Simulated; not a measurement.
## Single-point calculation, with input and output: Si₈N (part 2 of 2)

The same run, continued: Si₈N (slab, 18 atoms in the cell); DFT PBE, scalar-relativistic, plane waves, PAW, PAW set soft_1, no spin polarisation; cutoff 420 eV, 4×4×1 k-mesh, Gaussian smearing of 0.05 eV. The structure derives from a Materials Project entry.

Geometry of the input (Å; fractional positions):
```
7.7022  0.0000  0.0000
0.0000  6.3647  0.0000
0.0000  0.0000  22.2525
Si 0.0000  0.9371  0.1798
Si 0.5000  0.9371  0.1798
Si 0.0000  0.5629  0.1798
Si 0.5000  0.5629  0.1798
Si 0.2500  0.4371  0.2297
Si 0.7500  0.4371  0.2297
Si 0.2500  0.0629  0.2297
Si 0.7500  0.0629  0.2297
Si 0.2500  0.9333  0.3303
Si 0.7500  0.9333  0.3303
Si 0.2500  0.5667  0.3303
Si 0.7500  0.5667  0.3303
Si 0.0000  0.4260  0.3709
Si 0.5000  0.4260  0.3709
Si 0.0000  0.0740  0.3709
Si 0.5000  0.0740  0.3709
N  0.0000  0.2811  0.4500
N  0.0000  0.5709  0.4500
```

**Output, continued**
```
--- Per-component energies (eV) ---
  E_band       = -511.650533
  E_kinetic    = 870.138709
  E_local      = -18070.911116  (includes V_loc(G=0)·N_el)
  E_nonlocal   = 436.118248
  E_hartree    = 8603.101351
  E_xc         = -1006.209565
  E_vxc        = -892.491248  (∫ρ·V_xc dr)
  E_paw        = -8435.012659  (= ΣΔE_a)
  E_vpaw       = -59.520794  (= ΣTr[D̂ρ^β])
  E_aug_tail   = 0.002085  (compensation charges beyond the density's cutoff)
  E_efield     = 0.008252  (sawtooth field / dipole correction)
  E_vefield    = -1.183021  (∫n·V_field dr)
  E_ewald      = 6675.261832
  E_smearing   = -0.026304  (= −TS)
  E_closure    = 0.000000  (closes the sum)
  Σ components = -10927.529166   (vs F -10927.529166, Δ=0.00e0)
--- Forces (eV/Å), atoms counted from 1 ---
  atom   1  Si     0.00000000    -0.85291741     0.61833810
  atom   2  Si     0.00000000    -0.57981998     0.44814037
  atom   3  Si     0.00000000     0.84275771     0.64001040
  atom   4  Si     0.00000000     0.59246691     0.55699727
  atom   5  Si     0.17959524     0.07744809    -0.56301975
  atom   6  Si    -0.17959524     0.07744809    -0.56301975
  atom   7  Si    -0.00302200     0.01286729    -0.53985406
  atom   8  Si     0.00302200     0.01286729    -0.53985406
  atom   9  Si     0.13551398     0.02934632    -0.02289552
  atom  10  Si    -0.13551398     0.02934632    -0.02289552
  atom  11  Si     0.19763406    -0.08357360    -0.35418210
  atom  12  Si    -0.19763406    -0.08357360    -0.35418210
  atom  13  Si     0.00000000     2.22274064     2.55929952
  atom  14  Si     0.00000000    -0.05239995    -0.06441666
  atom  15  Si     0.00000000     0.17672982     1.30638274
  atom  16  Si     0.00000000     0.15664163     0.12049139
  atom  17  N      0.00000000     2.81688617    -1.07540254
  atom  18  N      0.00000000    -5.39530876    -2.14990637
  max |Σ_I F_I| component: 4.70e-5 eV/Å
--- Band table (eV; the first three rows and the last of 9) ---
  k-point 0: bands = ["-17.5131", "-13.6357", "-13.2780", "-11.9966", "-11.7171", "-11.0413", "-10.7107", "-10.1042", "-9.7645", "-9.6624", "-9.3700", "-8.9237", "-8.5622", "-8.2617", "-7.5512", "-7.2116", "-6.2810", "-6.1337", "-6.0270", "-5.9119", "-5.3858", "-5.1780", "-5.1175", "-4.7608", "-4.6960", "-4.4351", "-3.8999", "-3.8976", "-3.4838", "-3.2447", "-3.2043", "-2.9185", "-2.8616", "-2.5382", "-2.0417", "-2.0077", "-1.8085", "-1.6955", "-1.5393", "-1.2112", "-0.8534", "-0.3814", "-0.0865", "0.2010", "0.6288", "0.8371", "0.9046", "0.9245", "1.2191", "1.3651", "1.4414", "1.4888", "1.6164", "1.9264", "2.3708"]
  k-point 1: bands = ["-17.5077", "-13.6817", "-13.0709", "-11.8045", "-11.6500", "-11.5366", "-10.6065", "-10.3729", "-10.2506", "-10.0200", "-9.1362", "-8.5725", "-8.1924", "-8.0110", "-7.7420", "-7.6899", "-6.4276", "-5.7383", "-5.5953", "-5.4908", "-5.2625", "-5.1549", "-4.5786", "-4.5632", "-4.4747", "-4.0664", "-3.9744", "-3.8587", "-3.5772", "-3.5297", "-3.3389", "-2.9795", "-2.8926", "-2.5778", "-2.2894", "-2.2121", "-2.0330", "-1.7606", "-1.6507", "-1.3878", "-0.8362", "-0.5744", "-0.3020", "-0.1271", "0.2619", "0.4517", "0.8833", "0.9185", "1.2653", "1.3059", "1.4651", "1.5585", "1.6689", "1.8252", "2.0283"]
  k-point 2: bands = ["-17.5023", "-13.7197", "-12.5261", "-12.4737", "-11.2775", "-11.2090", "-11.1109", "-10.8947", "-10.4206", "-9.9514", "-8.7874", "-8.6983", "-8.4474", "-8.4175", "-7.3584", "-7.2433", "-6.1391", "-5.9326", "-5.3270", "-5.0601", "-5.0325", "-4.5565", "-4.4299", "-4.2359", "-4.1555", "-4.1253", "-4.0577", "-3.9273", "-3.8756", "-3.8155", "-3.2924", "-2.9410", "-2.9057", "-2.7312", "-2.6876", "-2.3662", "-1.9837", "-1.8359", "-1.7432", "-1.3488", "-0.9818", "-0.7481", "-0.1406", "-0.0304", "-0.0132", "0.0727", "0.2867", "0.4073", "0.5580", "0.6071", "1.3759", "1.3788", "1.5853", "1.6245", "1.8254"]
  k-point 8: bands = ["-17.5018", "-13.7058", "-12.1068", "-12.0281", "-11.9927", "-11.9312", "-10.8668", "-10.7266", "-10.7171", "-10.6754", "-7.9488", "-7.9436", "-7.8057", "-7.7691", "-6.7098", "-6.6134", "-6.5845", "-6.5511", "-5.6448", "-5.5362", "-5.3947", "-5.0826", "-4.8710", "-4.5939", "-4.5252", "-4.4348", "-4.3766", "-4.1663", "-3.9644", "-3.8661", "-3.7245", "-3.6781", "-3.4448", "-2.3751", "-2.2653", "-2.2620", "-1.9379", "-1.7282", "-1.5881", "-1.3649", "-1.2015", "-1.0773", "0.6373", "0.6544", "0.6547", "0.7664", "1.0581", "1.3185", "1.5890", "1.6966", "1.9074", "2.1645", "2.2781", "2.3309", "2.6342"]
```

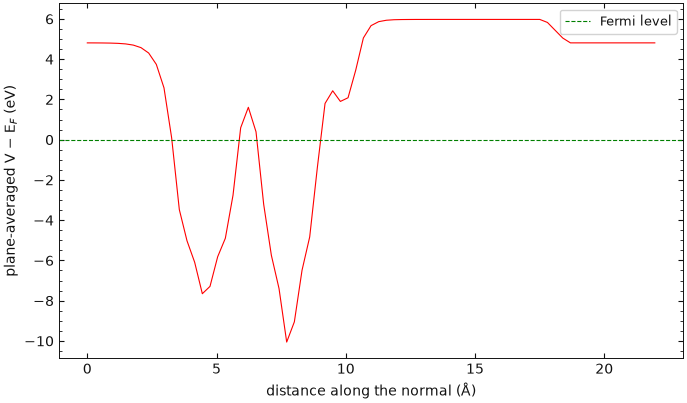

*Plane average of the electrostatic potential energy of an electron across the cell, from the Fermi level.*

The vacuum level lies 5.98 eV above the Fermi level on the upper side and 4.81 eV on the lower.

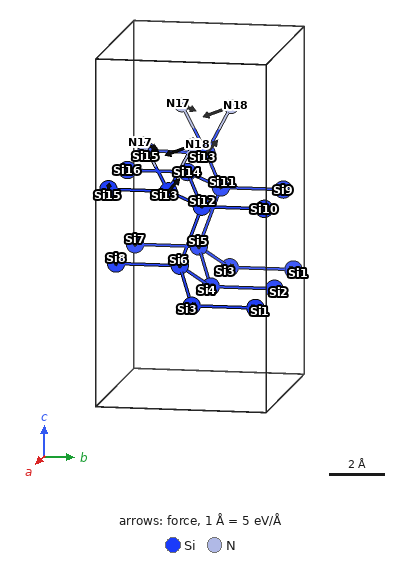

*Forces on the atoms as black arrows (ball-and-stick view of the cell of the calculation, with the vacuum cut short, seen slightly off an axis; atoms are numbered from 1 in the order of the input); the smallest are left out.*

The largest act on N18 (5.81 eV/Å); Si13 (3.39 eV/Å); N17 (3.02 eV/Å). The geometry is not a stationary point of this energy.

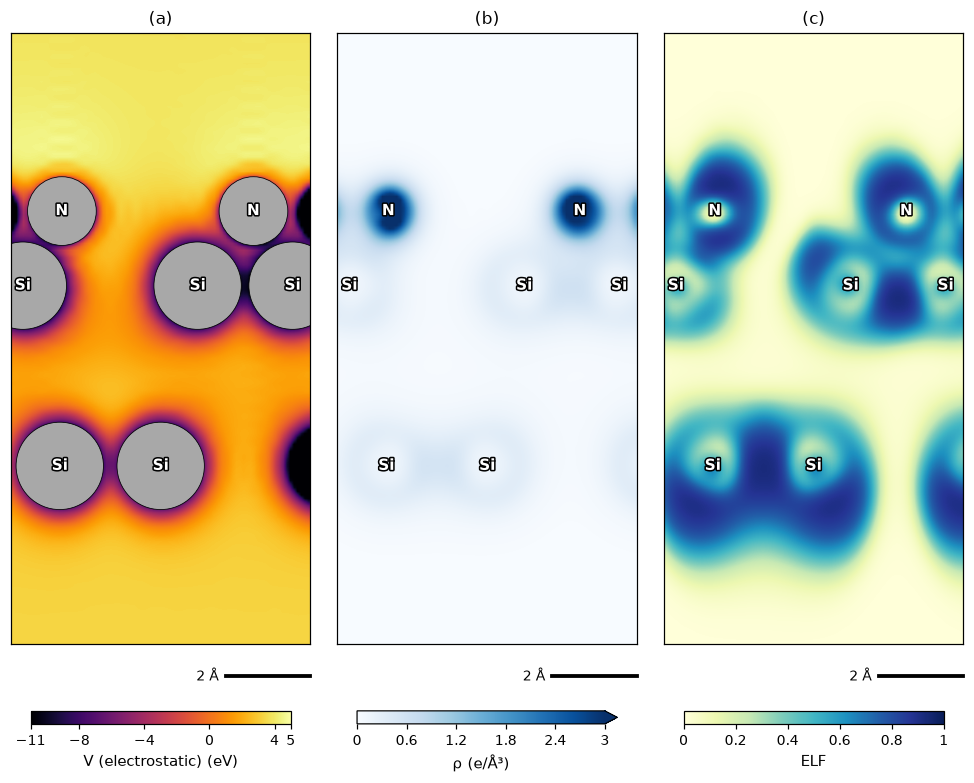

*(a) electrostatic potential (local pseudopotential plus Hartree) felt by an electron; (b) valence pseudo-density; (c) ELF on the (100) plane of the calculation cell, a cut from vacuum to vacuum. Grey discs, where drawn, cover atomic cores.*

Si–N (1.99 Å): the density is about 0.62 e/Å³ at the midpoint; the ELF peaks at about 0.75 between the atoms (a shared but strongly polarised pair). Si–Si (2.38 Å): ρ is about 0.53 e/Å³ halfway, a local maximum along the line; the ELF peaks at about 0.90 between the atoms, as expected for localised, shared-pair bonding. The density dies away to nearly zero in the vacuum. The plotted fields are those of the smooth pseudo-waves, so they aren't physical inside the PAW spheres.

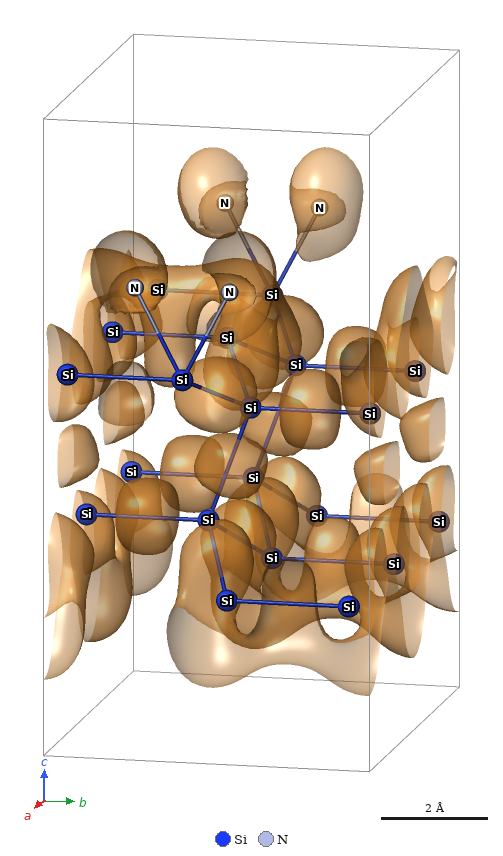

*Isosurface of the ELF at 0.75 (orange), seen slightly off an axis. Only the valence region is drawn (cores and ρ < 0.01 e/Å³ removed). Sticks mark near contacts.*

Values along some short contacts: Si–N (1.99 Å): the ELF peaks at about 0.75 between the atoms (a polar covalent bond). Si–Si (2.24 Å): the ELF peaks at about 0.90 between the atoms, as expected for localised, shared-pair bonding.

Cost: the PBE single point behind this (18 atoms in its input) took 66 s on one thread of Arm Neoverse V2, with a peak memory of 1.1 GiB. The command was `dft run input.yaml --threads 1 --pin off --max-ram 3072MiB --backend cpu --events-out ev --progress --plain --runs-dir out`. The host was shared, so the time is rough. The program was a development build.
